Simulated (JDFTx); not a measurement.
**Ge: geometry relaxation (part 2 of 2)**

Ge (I4₁/amd, 2 atoms in the cell); Kohn-Sham DFT of a periodic cell, TPSS, SG15-PBE-1.2, no spin polarisation (JDFTx 1.7.0 (patched build)); cutoff 1088.45 eV, 3×3×3 k-mesh, fermi-dirac of 0.05 eV. The structure derives from a Materials Project entry. The settings are looser than a standard set-up, so the numbers are not reference values.

Geometry of the input (Å; fractional positions):
```
-2.5745  2.5745  1.3974
2.5745  -2.5745  1.3974
2.5745  2.5745  -1.3974
Ge 0.5000  0.5000  0.0000
Ge 0.2500  0.7500  0.5000
```

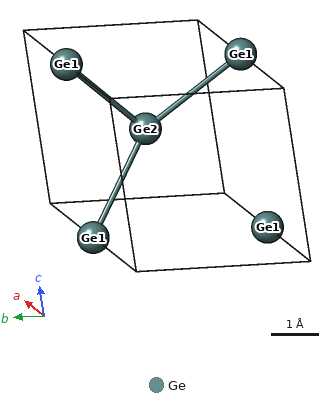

**Figure 1.** The geometry at step 3 of the log (ball-and-stick view of the reduced cell, seen at an oblique angle; atoms are numbered from 1 in the order of the input).

### What the program printed, continued
```
-------- Electronic minimization -----------
Will mix electronic and kinetic density at each iteration.
	FillingsUpdate:  mu: +0.531129036  nElectrons: 28.000000
	FillingsUpdate:  mu: +0.532963768  nElectrons: 28.000000
SCF: Cycle:  0   F: -141.295579855357204   dF: -4.927e-03   |Residual|: 9.059e-02   |deigs|: 1.878e-04
	FillingsUpdate:  mu: +0.532845576  nElectrons: 28.000000
SCF: Cycle:  1   F: -141.295718535112542   dF: -1.387e-04   |Residual|: 4.649e-02   |deigs|: 7.090e-04
	FillingsUpdate:  mu: +0.532696683  nElectrons: 28.000000
SCF: Cycle:  2   F: -141.295756279940406   dF: -3.774e-05   |Residual|: 4.204e-03   |deigs|: 6.937e-04
	FillingsUpdate:  mu: +0.532700731  nElectrons: 28.000000
SCF: Cycle:  3   F: -141.295757559255208   dF: -1.279e-06   |Residual|: 2.131e-03   |deigs|: 7.884e-05
	FillingsUpdate:  mu: +0.532695053  nElectrons: 28.000000
SCF: Cycle:  4   F: -141.295757808190501   dF: -2.489e-07   |Residual|: 5.680e-04   |deigs|: 3.970e-05
	FillingsUpdate:  mu: +0.532692366  nElectrons: 28.000000
SCF: Cycle:  5   F: -141.295757864039160   dF: -5.585e-08   |Residual|: 2.577e-04   |deigs|: 9.247e-06
	FillingsUpdate:  mu: +0.532692434  nElectrons: 28.000000
SCF: Cycle:  6   F: -141.295757885358626   dF: -2.132e-08   |Residual|: 6.981e-05   |deigs|: 5.681e-06
	FillingsUpdate:  mu: +0.532692604  nElectrons: 28.000000
SCF: Cycle:  7   F: -141.295757891535004   dF: -6.176e-09   |Residual|: 3.985e-05   |deigs|: 2.020e-06
	FillingsUpdate:  mu: +0.532693219  nElectrons: 28.000000
SCF: Cycle:  8   F: -141.295757894715820   dF: -3.181e-09   |Residual|: 8.449e-06   |deigs|: 1.884e-06
	FillingsUpdate:  mu: +0.532693334  nElectrons: 28.000000
SCF: Cycle:  9   F: -141.295757895433837   dF: -7.180e-10   |Residual|: 1.008e-05   |deigs|: 1.165e-06
	FillingsUpdate:  mu: +0.532693425  nElectrons: 28.000000
SCF: Cycle: 10   F: -141.295757895795504   dF: -3.617e-10   |Residual|: 6.123e-06   |deigs|: 1.691e-06
SCF: Converged (|Delta E|<1.000000e-09 for 2 iters).

Setting wave functions to eigenvectors of Hamiltonian
LatticeMinimize: 	Wolfe criterion not satisfied: alpha: 3  (E-E0)/|gdotd0|: -2.85468  gdotd/gdotd0: 0.905191 (taking cubic step)

-------- Electronic minimization -----------
Will mix electronic and kinetic density at each iteration.
	FillingsUpdate:  mu: +0.532693425  nElectrons: 28.000000
	FillingsUpdate:  mu: +0.536199517  nElectrons: 28.000000
SCF: Cycle:  0   F: -141.295991844150507   dF: -1.967e-02   |Residual|: 1.808e-01   |deigs|: 7.567e-04
	FillingsUpdate:  mu: +0.535780596  nElectrons: 28.000000
SCF: Cycle:  1   F: -141.296552017516092   dF: -5.602e-04   |Residual|: 9.327e-02   |deigs|: 1.578e-03
	FillingsUpdate:  mu: +0.535228144  nElectrons: 28.000000
SCF: Cycle:  2   F: -141.296703657242546   dF: -1.516e-04   |Residual|: 9.009e-03   |deigs|: 1.225e-03
	FillingsUpdate:  mu: +0.535290577  nElectrons: 28.000000
SCF: Cycle:  3   F: -141.296707233616132   dF: -3.576e-06   |Residual|: 4.480e-03   |deigs|: 2.146e-04
	FillingsUpdate:  mu: +0.535289412  nElectrons: 28.000000
SCF: Cycle:  4   F: -141.296708054349693   dF: -8.207e-07   |Residual|: 9.013e-04   |deigs|: 8.646e-05
	FillingsUpdate:  mu: +0.535283753  nElectrons: 28.000000
SCF: Cycle:  5   F: -141.296708228358455   dF: -1.740e-07   |Residual|: 5.335e-04   |deigs|: 1.560e-05
	FillingsUpdate:  mu: +0.535279699  nElectrons: 28.000000
SCF: Cycle:  6   F: -141.296708308227352   dF: -7.987e-08   |Residual|: 1.684e-04   |deigs|: 1.021e-05
	FillingsUpdate:  mu: +0.535280769  nElectrons: 28.000000
SCF: Cycle:  7   F: -141.296708329829698   dF: -2.160e-08   |Residual|: 1.056e-04   |deigs|: 4.204e-06
	FillingsUpdate:  mu: +0.535282517  nElectrons: 28.000000
SCF: Cycle:  8   F: -141.296708341998624   dF: -1.217e-08   |Residual|: 3.020e-05   |deigs|: 1.020e-05
	FillingsUpdate:  mu: +0.535282763  nElectrons: 28.000000
SCF: Cycle:  9   F: -141.296708343676869   dF: -1.678e-09   |Residual|: 1.144e-05   |deigs|: 3.158e-06
	FillingsUpdate:  mu: +0.535282935  nElectrons: 28.000000
SCF: Cycle: 10   F: -141.296708344435814   dF: -7.589e-10   |Residual|: 4.317e-06   |deigs|: 1.548e-06
	FillingsUpdate:  mu: +0.535282933  nElectrons: 28.000000
SCF: Cycle: 11   F: -141.296708344574853   dF: -1.390e-10   |Residual|: 4.517e-06   |deigs|: 1.380e-06
SCF: Converged (|Delta E|<1.000000e-09 for 2 iters).

Setting wave functions to eigenvectors of Hamiltonian
# Lattice vectors:
R =
[     -4.82369      4.82369      4.82369  ]
[      4.82369     -4.82369      4.82369  ]
[      2.67789      2.67789     -2.67789  ]
unit cell volume = 249.236

# Strain tensor in Cartesian coordinates:
[  -0.00850867            0            0  ]
[            0  -0.00850867            0  ]
[            0            0    0.0140721  ]

# Stress tensor in Cartesian coordinates [Eh/a0^3]:
[  0.000145682            0            0  ]
[            0  0.000145682            0  ]
[            0            0 -0.000281476  ]

# Ionic positions in lattice coordinates:
ion Ge   0.500000000000000   0.500000000000000  -0.000000000000000 1
ion Ge   0.250000000000000   0.750000000000000   0.500000000000000 1

# Forces in Cartesian coordinates:
force Ge   0.000000000000000   0.000000000000000  -0.000000000000000 1
force Ge  -0.000000000000000   0.000000000000000  -0.000000000000000 1

# Energy components:
   Eewald =     -112.1498839336196625
       EH =       29.5327710445304277
     Eloc =      -62.8305597124556812
      Enl =      -69.6891624517823800
      Exc =      -17.1819483894107599
       KE =       91.0228886747087955
-------------------------------------
     Etot =     -141.2958947680292567
       TS =        0.0008135765455996
-------------------------------------
        F =     -141.2967083445748528

LatticeMinimize: Iter:   1  F: -141.296708344574853  |grad|_K:  1.380e-02  alpha:  7.000e+00  linmin: -9.969e-01

-------- Electronic minimization -----------
Will mix electronic and kinetic density at each iteration.
	FillingsUpdate:  mu: +0.535282933  nElectrons: 28.000000
	FillingsUpdate:  mu: +0.543137802  nElectrons: 28.000000
SCF: Cycle:  0   F: -141.264708853549877   dF: -9.784e-01   |Residual|: 1.279e+00   |deigs|: 3.817e-02
	FillingsUpdate:  mu: +0.538008092  nElectrons: 28.000000
SCF: Cycle:  1   F: -141.292809862388651   dF: -2.810e-02   |Residual|: 6.355e-01   |deigs|: 1.244e-02
	FillingsUpdate:  mu: +0.531665786  nElectrons: 28.000000
[... 10 further cycles ...]
SCF: Cycle: 12   F: -141.300111611303919   dF: -5.946e-10   |Residual|: 4.244e-06   |deigs|: 1.409e-07
	FillingsUpdate:  mu: +0.531065200  nElectrons: 28.000000
SCF: Cycle: 13   F: -141.300111611449239   dF: -1.453e-10   |Residual|: 2.227e-06   |deigs|: 1.554e-07
SCF: Converged (|Delta E|<1.000000e-09 for 2 iters).

Setting wave functions to eigenvectors of Hamiltonian
# Lattice vectors:
R =
[     -4.67294      4.67294      4.67294  ]
[      4.67294     -4.67294      4.67294  ]
[      2.84345      2.84345     -2.84345  ]
unit cell volume = 248.362

# Strain tensor in Cartesian coordinates:
[   -0.0394939            0            0  ]
[            0   -0.0394939            0  ]
[            0            0    0.0767678  ]

# Stress tensor in Cartesian coordinates [Eh/a0^3]:
[ -0.000120096            0            0  ]
[            0 -0.000120096            0  ]
[            0            0 -5.24181e-05  ]

# Ionic positions in lattice coordinates:
ion Ge   0.500000000000000   0.500000000000000   0.000000000000000 1
ion Ge   0.250000000000000   0.750000000000000   0.500000000000000 1

# Forces in Cartesian coordinates:
force Ge   0.000000000000000   0.000000000000000   0.000000000000000 1
force Ge  -0.000000000000000   0.000000000000000  -0.000000000000000 1

# Energy components:
   Eewald =     -112.0326660146797053
       EH =       29.7338503862280383
     Eloc =      -63.1651188702977819
      Enl =      -69.6383752306987702
      Exc =      -17.1962674305053795
       KE =       90.9990779781646353
-------------------------------------
     Etot =     -141.2994991817889741
       TS =        0.0006124296602625
-------------------------------------
        F =     -141.3001116114492390

LatticeMinimize: Iter:   2  F: -141.300111611449239  |grad|_K:  7.008e-03  alpha:  1.000e+00  linmin:  3.158e-01

-------- Electronic minimization -----------
Will mix electronic and kinetic density at each iteration.
	FillingsUpdate:  mu: +0.531065200  nElectrons: 28.000000
	FillingsUpdate:  mu: +0.489660358  nElectrons: 28.000000
SCF: Cycle:  0   F: -141.292911920559931   dF: -7.160e-02   |Residual|: 1.153e+00   |deigs|: 3.192e-03
	FillingsUpdate:  mu: +0.494828112  nElectrons: 28.000000
SCF: Cycle:  1   F: -141.297466909205468   dF: -4.555e-03   |Residual|: 6.388e-01   |deigs|: 2.294e-02
	FillingsUpdate:  mu: +0.500938814  nElectrons: 28.000000
[... 10 further cycles ...]
SCF: Cycle: 12   F: -141.300474075134559   dF: -7.310e-10   |Residual|: 2.661e-06   |deigs|: 5.395e-07
	FillingsUpdate:  mu: +0.499503338  nElectrons: 28.000000
SCF: Cycle: 13   F: -141.300474075383079   dF: -2.485e-10   |Residual|: 3.805e-06   |deigs|: 9.633e-08
SCF: Converged (|Delta E|<1.000000e-09 for 2 iters).

Setting wave functions to eigenvectors of Hamiltonian
# Lattice vectors:
R =
[     -4.75975      4.75975      4.75975  ]
[      4.75975     -4.75975      4.75975  ]
[      2.86852      2.86852     -2.86852  ]
unit cell volume = 259.948

# Strain tensor in Cartesian coordinates:
[   -0.0216507            0            0  ]
[            0   -0.0216507            0  ]
[            0            0    0.0862626  ]

# Stress tensor in Cartesian coordinates [Eh/a0^3]:
[  4.84653e-05            0            0  ]
[            0  4.84653e-05            0  ]
[            0            0 -6.21716e-06  ]

# Ionic positions in lattice coordinates:
ion Ge   0.500000000000000   0.500000000000000   0.000000000000000 1
ion Ge   0.250000000000000   0.750000000000000   0.500000000000000 1

# Forces in Cartesian coordinates:
force Ge  -0.000000000000000  -0.000000000000000   0.000000000000000 1
force Ge   0.000000000000000   0.000000000000000   0.000000000000000 1

# Energy components:
   Eewald =     -110.3834181886676760
       EH =       30.5852788580946608
     Eloc =      -65.6391801873152332
      Enl =      -69.6550680333393615
      Exc =      -17.1664202327311735
       KE =       90.9589462343882076
-------------------------------------
     Etot =     -141.2998615495705792
       TS =        0.0006125258125089
-------------------------------------
        F =     -141.3004740753830788

LatticeMinimize: Iter:   3  F: -141.300474075383079  |grad|_K:  2.840e-03  alpha:  1.000e+00  linmin:  9.154e-01

-------- Electronic minimization -----------
Will mix electronic and kinetic density at each iteration.
	FillingsUpdate:  mu: +0.499503338  nElectrons: 28.000000
	FillingsUpdate:  mu: +0.508859792  nElectrons: 28.000000
SCF: Cycle:  0   F: -141.300066004345126   dF: -7.656e-03   |Residual|: 2.643e-01   |deigs|: 3.015e-04
	FillingsUpdate:  mu: +0.507441472  nElectrons: 28.000000
SCF: Cycle:  1   F: -141.300374295948046   dF: -3.083e-04   |Residual|: 1.553e-01   |deigs|: 4.841e-03
	FillingsUpdate:  mu: +0.505621360  nElectrons: 28.000000
[... 8 further cycles ...]
SCF: Cycle: 10   F: -141.300548165023400   dF: -8.365e-10   |Residual|: 9.795e-06   |deigs|: 4.037e-06
	FillingsUpdate:  mu: +0.506082962  nElectrons: 28.000000
SCF: Cycle: 11   F: -141.300548165438954   dF: -4.156e-10   |Residual|: 8.558e-06   |deigs|: 7.031e-07
SCF: Converged (|Delta E|<1.000000e-09 for 2 iters).

Setting wave functions to eigenvectors of Hamiltonian
# Lattice vectors:
R =
[     -4.73391      4.73391      4.73391  ]
[      4.73391     -4.73391      4.73391  ]
[      2.87064      2.87064     -2.87064  ]
unit cell volume = 257.323

# Strain tensor in Cartesian coordinates:
[    -0.026961            0            0  ]
[            0    -0.026961            0  ]
[            0            0     0.087064  ]

# Stress tensor in Cartesian coordinates [Eh/a0^3]:
[  2.92152e-06            0            0  ]
[            0  2.92152e-06            0  ]
[            0            0  -4.2321e-06  ]

# Ionic positions in lattice coordinates:
ion Ge   0.500000000000000   0.500000000000000   0.000000000000000 1
ion Ge   0.250000000000000   0.750000000000000   0.500000000000000 1

# Forces in Cartesian coordinates:
force Ge   0.000000000000000   0.000000000000000   0.000000000000000 1
force Ge  -0.000000000000000   0.000000000000000   0.000000000000000 1

# Energy components:
   Eewald =     -110.7317284693651374
       EH =       30.4119316981036008
     Eloc =      -65.1238848754971258
      Enl =      -69.6501200871910697
      Exc =      -17.1734462763289564
       KE =       90.9673124290124662
-------------------------------------
     Etot =     -141.2999355812661975
       TS =        0.0006125841727519
-------------------------------------
        F =     -141.3005481654389541

LatticeMinimize: Iter:   4  F: -141.300548165438954  |grad|_K:  2.416e-04  alpha:  1.000e+00  linmin: -7.638e-01

-------- Electronic minimization -----------
Will mix electronic and kinetic density at each iteration.
	FillingsUpdate:  mu: +0.506082962  nElectrons: 28.000000
	FillingsUpdate:  mu: +0.506271692  nElectrons: 28.000000
SCF: Cycle:  0   F: -141.300546100631294   dF: -8.165e-05   |Residual|: 1.168e-02   |deigs|: 3.072e-06
	FillingsUpdate:  mu: +0.506196574  nElectrons: 28.000000
SCF: Cycle:  1   F: -141.300548025612159   dF: -1.925e-06   |Residual|: 6.075e-03   |deigs|: 9.267e-05
	FillingsUpdate:  mu: +0.506112587  nElectrons: 28.000000
[... 5 further cycles ...]
SCF: Cycle:  7   F: -141.300548835453924   dF: -7.952e-10   |Residual|: 2.947e-05   |deigs|: 2.642e-07
	FillingsUpdate:  mu: +0.506114000  nElectrons: 28.000000
SCF: Cycle:  8   F: -141.300548835793251   dF: -3.393e-10   |Residual|: 6.536e-05   |deigs|: 3.148e-07
SCF: Converged (|Delta E|<1.000000e-09 for 2 iters).

Setting wave functions to eigenvectors of Hamiltonian
# Lattice vectors:
R =
[     -4.73239      4.73239      4.73239  ]
[      4.73239     -4.73239      4.73239  ]
[       2.8721       2.8721      -2.8721  ]
unit cell volume = 257.288

# Strain tensor in Cartesian coordinates:
[   -0.0272744            0            0  ]
[            0   -0.0272744            0  ]
[            0            0    0.0876158  ]

# Stress tensor in Cartesian coordinates [Eh/a0^3]:
[  2.02887e-07            0            0  ]
[            0  2.02887e-07            0  ]
[            0            0 -1.70505e-06  ]

# Ionic positions in lattice coordinates:
ion Ge   0.500000000000000   0.500000000000000  -0.000000000000000 1
ion Ge   0.250000000000000   0.750000000000000   0.500000000000000 1

# Forces in Cartesian coordinates:
force Ge  -0.000000000000000  -0.000000000000000  -0.000000000000000 1
force Ge   0.000000000000000   0.000000000000000   0.000000000000000 1

# Energy components:
   Eewald =     -110.7332248023187304
       EH =       30.4127654898664552
     Eloc =      -65.1234170918099551
      Enl =      -69.6497756709055267
      Exc =      -17.1736432210875627
       KE =       90.9673590667587604
-------------------------------------
     Etot =     -141.2999362294965522
       TS =        0.0006126062967075
-------------------------------------
        F =     -141.3005488357932506

LatticeMinimize: Iter:   5  F: -141.300548835793251  |grad|_K:  7.062e-05  alpha:  1.000e+00  linmin: -8.448e-01

-------- Electronic minimization -----------
Will mix electronic and kinetic density at each iteration.
	FillingsUpdate:  mu: +0.506114000  nElectrons: 28.000000
	FillingsUpdate:  mu: +0.505963576  nElectrons: 28.000000
SCF: Cycle:  0   F: -141.300547807584735   dF: -8.861e-06   |Residual|: 4.715e-03   |deigs|: 3.416e-07
	FillingsUpdate:  mu: +0.505956259  nElectrons: 28.000000
SCF: Cycle:  1   F: -141.300548738201684   dF: -9.306e-07   |Residual|: 3.428e-03   |deigs|: 8.219e-05
	FillingsUpdate:  mu: +0.505958208  nElectrons: 28.000000
[... 4 further cycles ...]
SCF: Cycle:  6   F: -141.300548936493840   dF: -3.960e-10   |Residual|: 2.165e-05   |deigs|: 5.604e-07
	FillingsUpdate:  mu: +0.505955683  nElectrons: 28.000000
SCF: Cycle:  7   F: -141.300548936622448   dF: -1.286e-10   |Residual|: 1.804e-05   |deigs|: 9.769e-07
SCF: Converged (|Delta E|<1.000000e-09 for 2 iters).

Setting wave functions to eigenvectors of Hamiltonian
# Lattice vectors:
R =
[     -4.73228      4.73228      4.73228  ]
[      4.73228     -4.73228      4.73228  ]
[       2.8728       2.8728      -2.8728  ]
unit cell volume = 257.339

# Strain tensor in Cartesian coordinates:
[   -0.0272968            0            0  ]
[            0   -0.0272968            0  ]
[            0            0    0.0878807  ]

# Stress tensor in Cartesian coordinates [Eh/a0^3]:
[  6.10284e-08            0            0  ]
[            0  6.10284e-08            0  ]
[            0            0  -9.2489e-07  ]

# Ionic positions in lattice coordinates:
ion Ge   0.500000000000000   0.500000000000000  -0.000000000000000 1
ion Ge   0.250000000000000   0.750000000000000   0.500000000000000 1

# Forces in Cartesian coordinates:
force Ge  -0.000000000000000  -0.000000000000000  -0.000000000000000 1
force Ge   0.000000000000000   0.000000000000000  -0.000000000000000 1

# Energy components:
   Eewald =     -110.7247910995241114
       EH =       30.4177615207057066
     Eloc =      -65.1367776634411655
      Enl =      -69.6497374460609109
      Exc =      -17.1735566247263769
       KE =       90.9671649927013704
-------------------------------------
     Etot =     -141.2999363203455232
       TS =        0.0006126162769263
-------------------------------------
        F =     -141.3005489366224481

LatticeMinimize: Iter:   6  F: -141.300548936622448  |grad|_K:  3.795e-05  alpha:  1.000e+00  linmin: -9.992e-01
LatticeMinimize: Converged (|Delta F|<1.000000e-06 for 2 iters).

Dumping 'run.eigStats' ...
	eMin: -0.404418 at state 0 ( [ +0.000000 +0.000000 +0.000000 ] spin 0 )
	HOMO: +0.487537 at state 1 ( [ +0.000000 +0.000000 +0.333333 ] spin 0 )
	mu  : +0.505956
	LUMO: +0.507974 at state 2 ( [ +0.000000 +0.333333 +0.000000 ] spin 0 )
	eMax: +1.061448 at state 4 ( [ +0.333333 +0.333333 -0.333333 ] spin 0 )
	HOMO-LUMO gap: +0.020437
	Optical gap  : +0.054110 at state 3 ( [ +0.000000 +0.333333 +0.333333 ] spin 0 )
Done!
```

### Trajectory as extended XYZ (Å, eV, eV/Å), 7 frames, from step=0 to step=6
```
2
Lattice="-2.5745 2.5745 1.3974 2.5745 -2.5745 1.3974 2.5745 2.5745 -1.3974" Properties=species:S:1:pos:R:3:forces:R:3 step=0 energy=-3844.83193
Ge    0.0000    0.0000    1.3974    0.0000   0.0000   0.0000
Ge    2.5745    0.0000    0.6987    0.0000   0.0000   0.0000
2
Lattice="-2.5526 2.5526 1.4171 2.5526 -2.5526 1.4171 2.5526 2.5526 -1.4171" Properties=species:S:1:pos:R:3:forces:R:3 step=1 energy=-3844.87931
Ge    0.0000    0.0000    1.4171    0.0000   0.0000   0.0000
Ge    2.5526    0.0000    0.7085    0.0000   0.0000   0.0000
2
Lattice="-2.4728 2.4728 1.5047 2.4728 -2.4728 1.5047 2.4728 2.4728 -1.5047" Properties=species:S:1:pos:R:3:forces:R:3 step=2 energy=-3844.97191
Ge    0.0000    0.0000    1.5047    0.0000   0.0000   0.0000
Ge    2.4728    0.0000    0.7523    0.0000   0.0000   0.0000
2
Lattice="-2.5188 2.5188 1.5180 2.5188 -2.5188 1.5180 2.5188 2.5188 -1.5180" Properties=species:S:1:pos:R:3:forces:R:3 step=3 energy=-3844.98178
Ge    0.0000    0.0000    1.5180    0.0000   0.0000   0.0000
Ge    2.5188    0.0000    0.7590    0.0000   0.0000   0.0000
2
Lattice="-2.5051 2.5051 1.5191 2.5051 -2.5051 1.5191 2.5051 2.5051 -1.5191" Properties=species:S:1:pos:R:3:forces:R:3 step=4 energy=-3844.98379
Ge    0.0000    0.0000    1.5191    0.0000   0.0000   0.0000
Ge    2.5051    0.0000    0.7595    0.0000   0.0000   0.0000
2
Lattice="-2.5043 2.5043 1.5198 2.5043 -2.5043 1.5198 2.5043 2.5043 -1.5198" Properties=species:S:1:pos:R:3:forces:R:3 step=5 energy=-3844.98381
Ge    0.0000    0.0000    1.5198    0.0000   0.0000   0.0000
Ge    2.5043    0.0000    0.7599    0.0000   0.0000   0.0000
2
Lattice="-2.5042 2.5042 1.5202 2.5042 -2.5042 1.5202 2.5042 2.5042 -1.5202" Properties=species:S:1:pos:R:3:forces:R:3 step=6 energy=-3844.98381
Ge    0.0000    0.0000    1.5202    0.0000   0.0000   0.0000
Ge    2.5042    0.0000    0.7601    0.0000   0.0000   0.0000
```

### Summary

| quantity | value |
| --- | --- |
| outcome | converged |
| space group (tolerance 0.01 Å) | I4₁/amd (141) |
| electrons treated | 28 |
| free energy | −3844.9838 eV |
| Fermi energy | 13.768 eV |
| gap on the k-point mesh | none (metallic) |
| pressure | 0.01 GPa |
| final volume | 38.13 Å³ |
| largest force (length of the vector) at the end | under 0.001 eV/Å |
| final cell | a = 3.854 Å, b = 3.854 Å, c = 3.854 Å, α = 98.95°, β = 98.95°, γ = 133.54° |
| hardware | 1 thread of Intel Xeon (Granite Rapids), 32 GiB of memory available, shared host |

Settings chosen away from the usual ones: functional set to TPSS. The settings depart from the standard set-up of this series, which can bear on the numbers. Points of doubt noted for this run: coarse mesh; metagga forces on grid.
